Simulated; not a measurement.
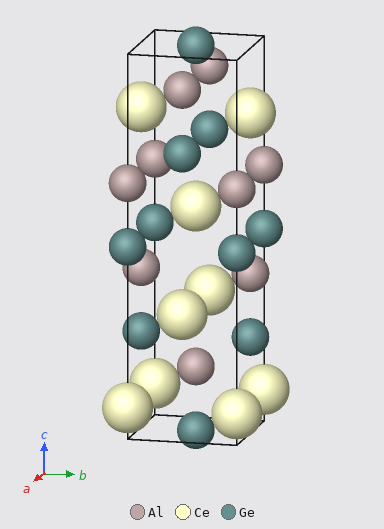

View slightly off an axis, drawn as a spheres-only model. The frame is the conventional unit cell; atoms at its boundary are shown with their periodic copies.

Unit-cell dimensions: a = 4.248 Å, b = 4.248 Å, c = 14.906 Å, α = 90.00°, β = 90.00°, γ = 90.00°.

Formula?

CeAlGe. The cell holds 4 Ce, 4 Al, 4 Ge, counting shared atoms by their share.

Which Bravais lattice does it have?

Body-centred tetragonal.

Which space group does it belong to?

I4_1md (No. 109), with Al on 4a, Ce on 4a and Ge on 4a.

Starting structure: a structure listed in the Materials Project. A relaxation with DFT PBE, scalar-relativistic, plane waves, PAW gave the geometry drawn.

The PBE cell relaxation behind this (6 atoms in its input) needed 4.1 min of wall time on 4 threads of Arm Neoverse V2, with a peak memory of 1.2 GiB. The host was shared, and the program was a development build.
